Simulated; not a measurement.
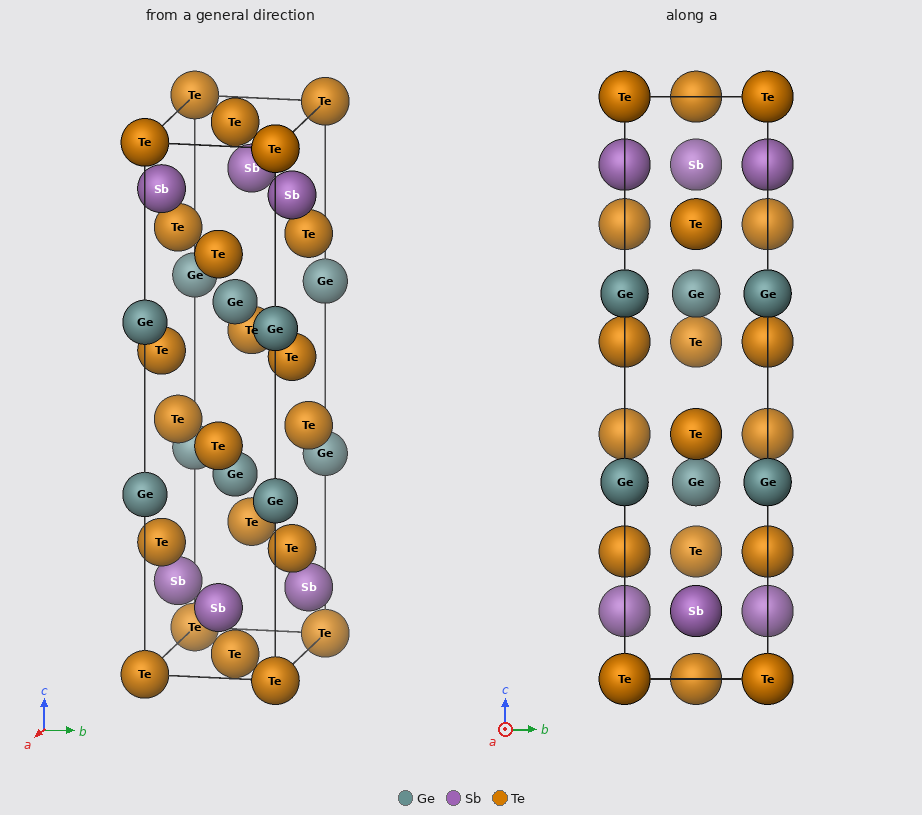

Structure drawing (spheres-only), viewed from a general direction and along the a axis. The edges of the conventional unit cell are marked.

Cell dimensions are a = 7.132 Å, b = 4.202 Å, c = 17.106 Å, α = 90.00°, β = 90.00°, γ = 90.00°.

Question: Work out the formula from the picture.

Answer: Ge₂Sb₂Te₅. The cell holds 4 Ge, 4 Sb, 10 Te, counting shared atoms by their share.

Question: To which lattice type does it belong?

Answer: Base-centred monoclinic.

Question: Which of the 230 space groups is it?

Answer: C2/m (No. 12), with Ge on 4i, Sb on 4i, Te on 2a, Te on 4i and Te on 4i.

Origin of the cell: a structure listed in the Materials Project. The cell was then strained or its atoms displaced on purpose. It went into a calculation with the program.

Time and hardware: the PBEsol single point behind this (9 atoms in its input) took 53 s (wall time) on 2 threads of Intel Xeon 6975P-C (Granite Rapids), with a peak memory of 2.2 GiB. The host was shared with other jobs. The program was a development build.
